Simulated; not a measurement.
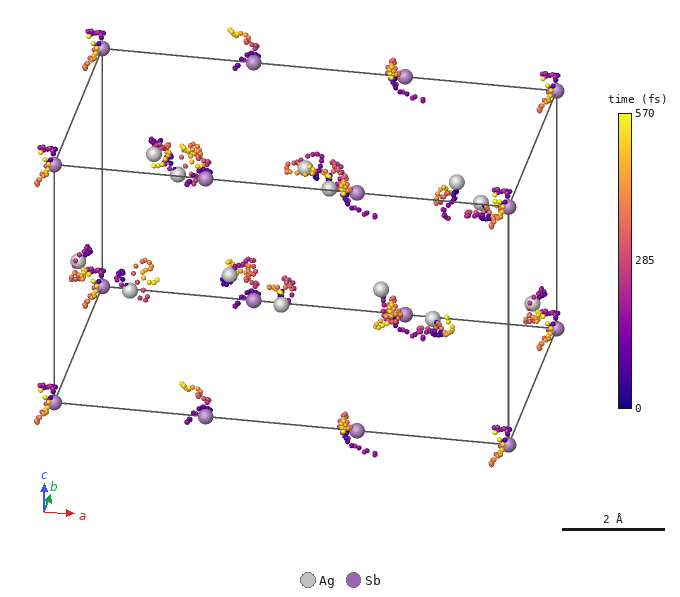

First-principles dynamics of a 12-atom cell of Ag$_{3}$Sb (set up in Pmm2), 570 fs long. The cell was cut from the crystal with space group Pmm2. Dots mark each atom's position at evenly spaced times, coloured by time; spheres stand at the starting positions. Seen from a free direction in the simulation cell.

The calculation used DFT PBE, scalar-relativistic, plane waves, PAW. Run with plane-wave cutoff 420 eV; k-point mesh 1 × 2 × 2; Fermi-Dirac smearing 0.17 eV; volume 1.05 times that of the reference cell; Langevin thermostat (NVT); set temperature 2000 K; time step 3 fs; friction 0.02 per fs.

What do the traces tell about the motion?

In the second half of the run the atoms are, in the root-mean-square, this far from where they began (common drift taken out): Sb 0.62 Å, Ag 0.52 Å. Against the typical shortest distance between atoms in the first frame, about 3.0 Å these are large excursions, but over 570 fs one can't yet tell strong vibration from the start of diffusion.

Limits of the set-up: the k-point mesh may be coarse for a cell with partly filled bands.

Time and hardware: a run of the PBE dynamics calculation behind this (12 atoms in its input) needed 12 min of wall time on one thread of Arm Neoverse V1. Launch command: `dft run input.yaml --threads 1 --pin off --max-ram 3072MiB --backend cpu --events-out ev --progress --plain --runs-dir out`. The host was shared, and the program was a development build.
